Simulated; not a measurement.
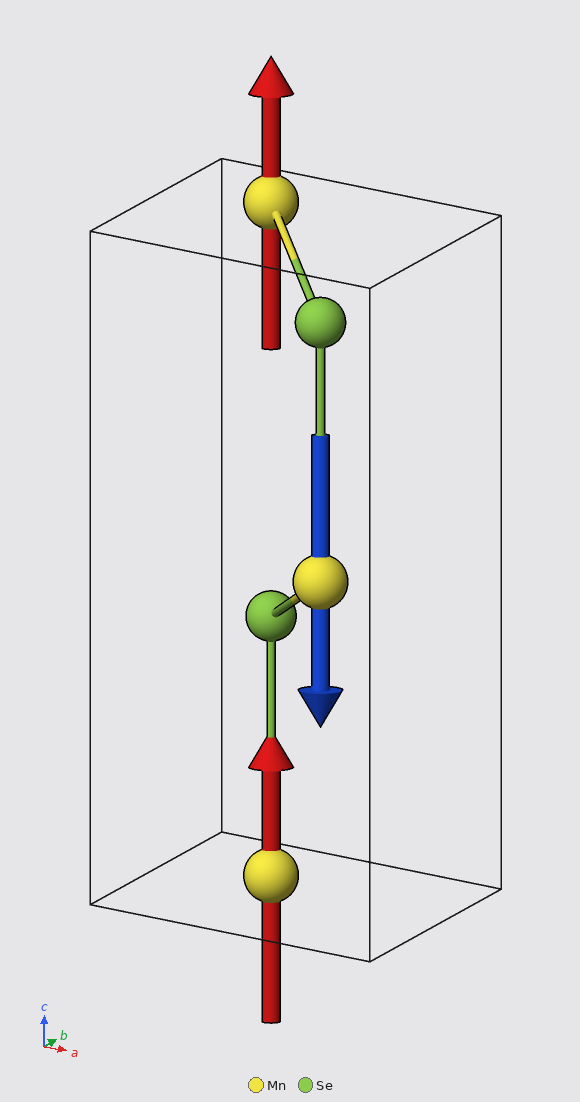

Shown here is a ball-and-stick view of the crystal, taken slightly off an axis. The parallelepiped is the simulation cell. Arrows are the site magnetic moments above 0.25 μB (those induced on non-metal atoms are left out); longer means larger, in their computed directions (spin part only); red points roughly along the largest moment (counted as +), blue roughly against it and purple across it.

This is the state reached for MnSe. Computed with DFT, PAW plane waves, PBE, spin-orbit. Settings: plane waves to 420 eV, 7×7×4 k-mesh, Fermi-Dirac smearing of 0.1 eV, spinor wavefunctions.

Question: Name the magnetic order and give the moments.

Answer: Antiferromagnetic (within this cell). Site moments: 1 Mn +3.9 μB and 1 Mn −3.9 μB. The net spin moment of the whole cell is 0.0 μB.

The structure is a structure as deposited in the Crystallography Open Database; no relaxation was done. The program was used for an electronic-structure calculation on it.

Cost: the run behind this (4 atoms in its input) took 2.2 min of wall time on 2 threads (processor not recorded). The program was a development build.
